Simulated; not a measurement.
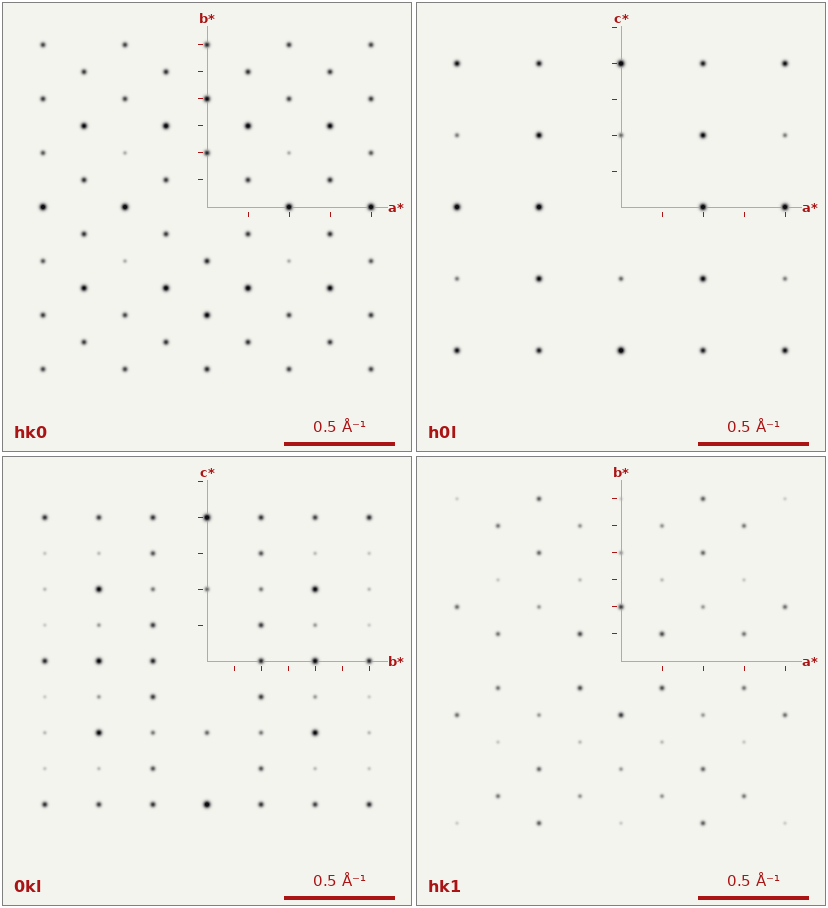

Four undistorted layers of reciprocal space, calculated for a single crystal (X-rays, kinematic |F|², B = 0.5 Å²). Tick marks count the reciprocal lattice steps of the conventional cell along each axis.

The compound is LiNiPO4. Structure: the input geometry of an electronic-structure calculation (not necessarily at equilibrium).

Question: What cell do the layers give?

Answer: a* = 0.187, b* = 0.123, c* = 0.163 Å⁻¹; the cell is orthorhombic with a = 5.36 Å, b = 8.13 Å, c = 6.12 Å.

Question: List the systematic absences.

Answer: Reflections are present only under these conditions. hkl: h + k = 2n; hk0: h + k = 2n; h0l: h = 2n, l = 2n; 0kl: k = 2n; h00: h = 2n; 0k0: k = 2n; 00l: l = 2n. The lattice is C-centred (C). A few very weak reflections are below the display threshold.

Question: Which space groups fit?

Answer: The intensities have Laue symmetry mmm (the hk0 layer shows 2mm, hk1 shows 2mm). With these conditions the candidates are Cmc2_1 (No. 36), C2cm (No. 40), Cmcm (No. 63) (symbols for these axes; some are non-standard settings). Diffraction geometry alone does not choose among them; the structure has Cmcm.

Cost: the run behind this (14 atoms in its input) took 9.3 s of wall time on 4 threads (processor not recorded). The program was a development build.
